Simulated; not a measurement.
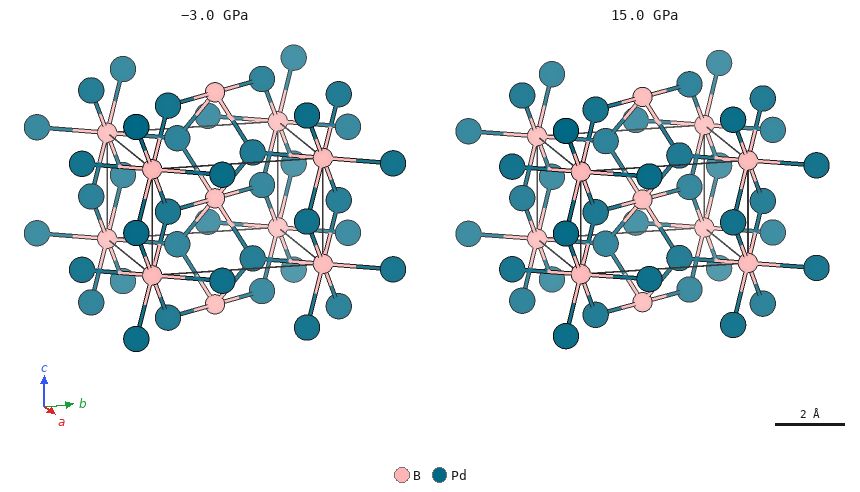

Solid BPd2 (set up in Pnnm), relaxed (cell and atoms) at several target pressures. The picture shows the first and the last member. The picture is a ball-and-stick view of the cell of the calculation, seen slightly off an axis.

Computed with an electronic-structure code: DFT r2SCAN, scalar-relativistic, plane waves, PAW. Set-up: plane-wave cutoff 500 eV; k-point mesh 8 × 8 × 12; occupations gaussian; smearing width 0.1 eV; no spin polarisation; cell and atoms relaxed; force threshold 0.008 eV/Å.

```
pressure (GPa)  volume (Å³/atom)  a (Å)  b (Å)  c (Å)
          −3.0            12.907  4.741  5.160  3.166
           0.0            12.686  4.707  5.138  3.147
           3.0                 ?      ?      ?      ?
           8.0            12.204  4.639  5.091  3.101
          15.0            11.856  4.596  5.052  3.064
```

> One row is withheld. What does the calculation give there?

Murnaghan's form V = V₀(1 + B′P/B₀)^(−1/B′), with V₀ = 12.686 Å³ from the row at zero pressure, fits the other rows with B₀ = 184 GPa and B′ = 5.42 (largest miss 0.004 Å³). At 3.0 GPa it gives 12.686 × (1 + 5.42 × 3.0/184)^(−1/5.42) = 12.489 Å³ per atom. The calculation gives 12.490 Å³/atom (a = 4.679 Å, b = 5.120 Å, c = 3.128 Å). The estimate is 0.001 Å³/atom too low. From the first member to the last: Pd–Pd 2.929 → 2.766 Å, B–Pd 2.149 → 2.085 Å, B–Pd 2.118 → 2.073 Å.

The whole series:

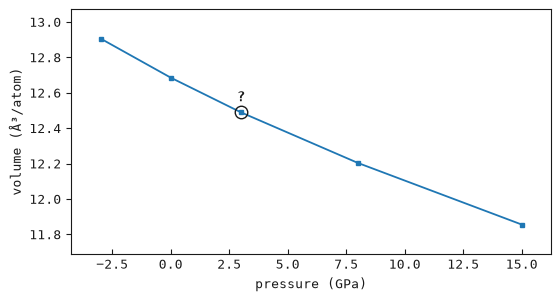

Whether another phase lies lower wasn't checked.

Time and hardware: 5 of the runs behind this (inputs of 6 atoms) needed 6 to 8.3 min of wall time each (median 6.1 min), on one thread of Arm Neoverse V1. For example: r2SCAN cell relaxation, 8.3 min. Launch command: `dft run input.yaml --threads 1 --pin off --max-ram 2560MiB --backend cpu --events-out ev --progress --plain --runs-dir out`. The hosts were shared, so the times are rough. The program was a development build.
